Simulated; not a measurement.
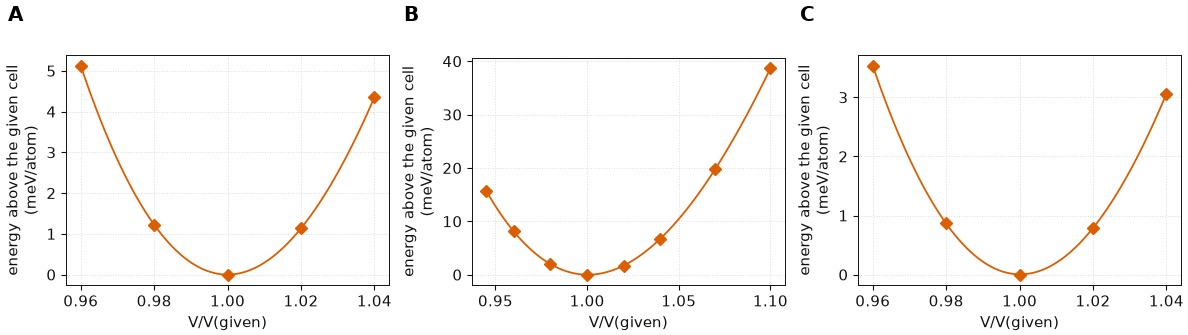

Each panel shows the energy above the given cell against V/V(given) for one of these solids: AgI, P6_3mc (No. 186), 36.4 Å³/atom; Ba₂N, R-3m (No. 166), 35.5 Å³/atom; PbO, P-6m2 (No. 187), 18.2 Å³/atom.

Computed with an electronic-structure code: plane-wave density functional theory, PAW datasets, Gaussian smearing 0.05 eV: equation of state, the given cell scaled in volume with shape and atoms relaxed at each volume (as far as symmetry leaves them free); third-order Birch-Murnaghan fit. Level: PBE, no spin polarisation.

Match the panels to the solids.

Answer. A is AgI (energy above the given cell from 0.00 meV/atom to 5.12 meV/atom, V0 36.41 Å³/atom, B0 25.9 GPa); B is PbO (energy above the given cell from 0.00 meV/atom to 38.67 meV/atom, V0 18.17 Å³/atom, B0 81.5 GPa); C is Ba₂N (energy above the given cell from 0.00 meV/atom to 3.53 meV/atom, V0 35.46 Å³/atom, B0 18.5 GPa).

For PbO, limits of the calculation: a displaced or strained cell of this compound lies below its relaxed cell.

Wall-clock times with 2 to 4 atoms in the input, where recorded: PBE fixed-volume relaxation (15 runs), 12 to 35 s each; PBE single point (3 runs), 17 s to 1.7 min each. They ran on 2 to 4 threads of Arm Neoverse V2. The times give a sense of scale, and aren't a controlled comparison. The hosts were shared, and the program was a development build.
